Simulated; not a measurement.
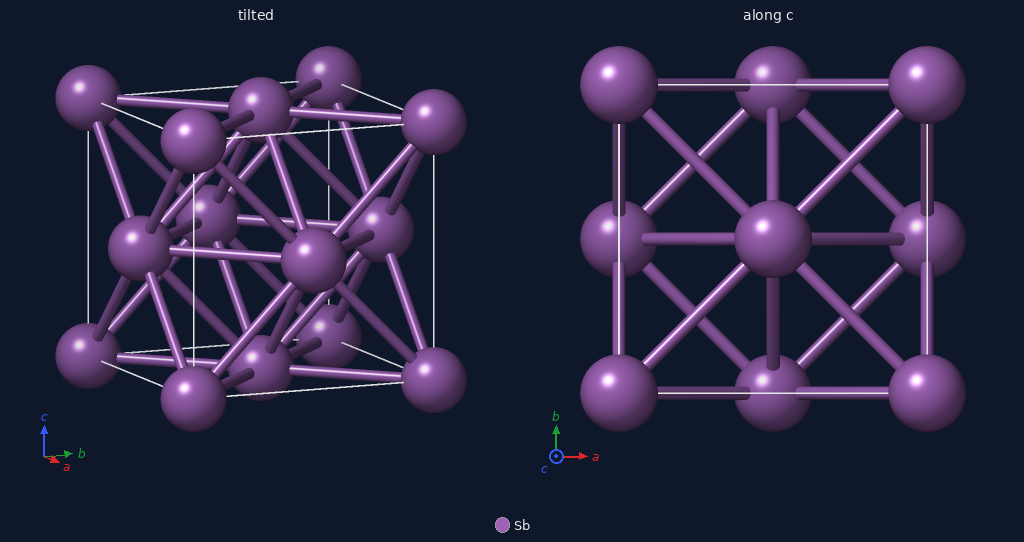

A ball-and-stick picture of a crystal structure, seen slightly off an axis and along the c axis. Atoms at the boundary of the conventional unit cell (the box) are drawn once for each face, edge or corner they touch.

The cell is given by a = 4.61 Å, b = 4.61 Å, c = 4.61 Å, α = 90.00°, β = 90.00°, γ = 90.00°.

Connected in the drawing: Sb–Sb up to 3.39 Å (cut-off distances).

Give the number of atoms in the outlined cell.

4 (antimony), counting shared atoms by their share.

Name the lattice type.

Face-centred cubic.

Name the structure type.

Face-centred cubic (Cu type).

What kind of network do the bonds form?

The bonds build a three-dimensional framework.

Starting structure: a structure as deposited in the Crystallography Open Database. Earlier steps of the study may have refined or changed the cell and positions. A calculation with the program used it as input.

At this level of theory the cell isn't at rest (compressed, at 5 GPa), so its distances can differ from those at equilibrium, the more so the softer the solid.

Cost: the run behind this needed 1.4 s (wall time) on one thread (processor not recorded). The program was a development build.
